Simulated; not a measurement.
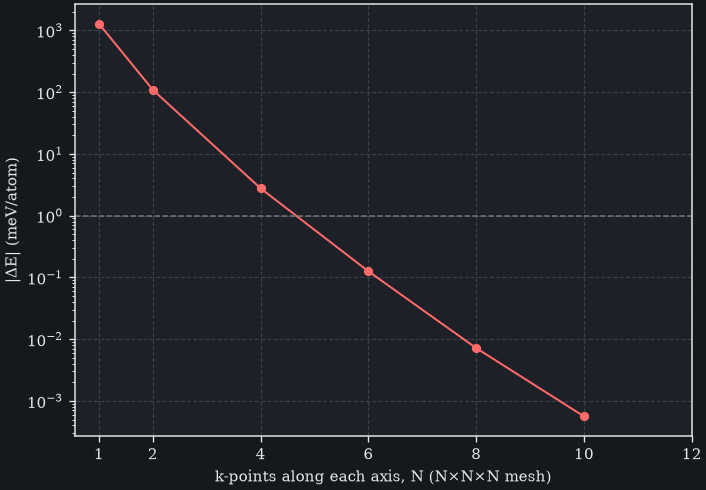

One cell, run at 7 values of the k-point mesh.
Si7Ge (P-43m, 8 atoms in the cell); the program, DFT PBE, scalar-relativistic, plane waves, PAW; cutoff 420 eV, Gaussian smearing of 0.02 eV.
ΔE is the free energy less its value at the densest setting, 12×12×12.
Dashed lines or grey bands mark the tolerance: 1 meV/atom.

From which setting is the free energy converged to 1 meV/atom?

The free energy is within 1 meV/atom of the densest setting's value from 6×6×6 on. It is off by 1300 meV/atom at 1×1×1, 110 meV/atom at 2×2×2 and 2.8 meV/atom at 4×4×4 (always above it). The system has a gap, so the error falls steeply with the mesh.

Run times: 7 timed runs behind this (PBE single point) needed 2 to 46 s of wall time each (median 9.8 s), on 2 threads of AMD EPYC (Zen 3) or Intel Xeon at 2.5 GHz (Skylake/Cascade Lake). Shared hosts; development build.
